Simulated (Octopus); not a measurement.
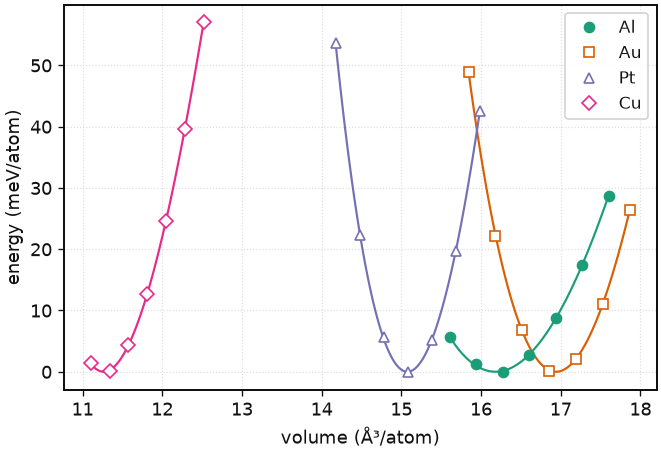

Energy against volume, with one curve for each element, for Al, Au, Cu and Pt (all in space group Fm-3m (No. 225)).

Settings that differ: Al: k mesh 11×11×11; Au: k mesh 11×11×11; Pt: k mesh 12×12×12; Cu: k mesh 13×13×13.

The fitted equilibrium volumes, smallest first, are Cu 11.265, Pt 15.076, Al 16.180, Au 16.940 Å³/atom. The fitted bulk moduli, smallest first, are Al 84.6, Cu 175.1, Au 189.0, Pt 280.8 GPa.

Method: DFT on a real-space grid with pseudopotentials, no spin polarisation; energies at scaled volumes of the given cell, shape and fractions fixed, counted from the fit's minimum, third-order Birch-Murnaghan fit (Octopus 16.4). Level: PBEsol.

- occupations: Fermi–Dirac
- smearing width: 0.05 eV
- potentials: pseudodojo_pbesol

Limits of the calculation: spin-orbit coupling left out, heavy elements (Au, Pt).

Timing: 31 of the runs behind this (PBEsol equation of state) needed 48 s to 47 min of wall time each (median 3.9 min), on one thread of various Arm Neoverse and Intel Xeon processors. The hosts were shared with other jobs.
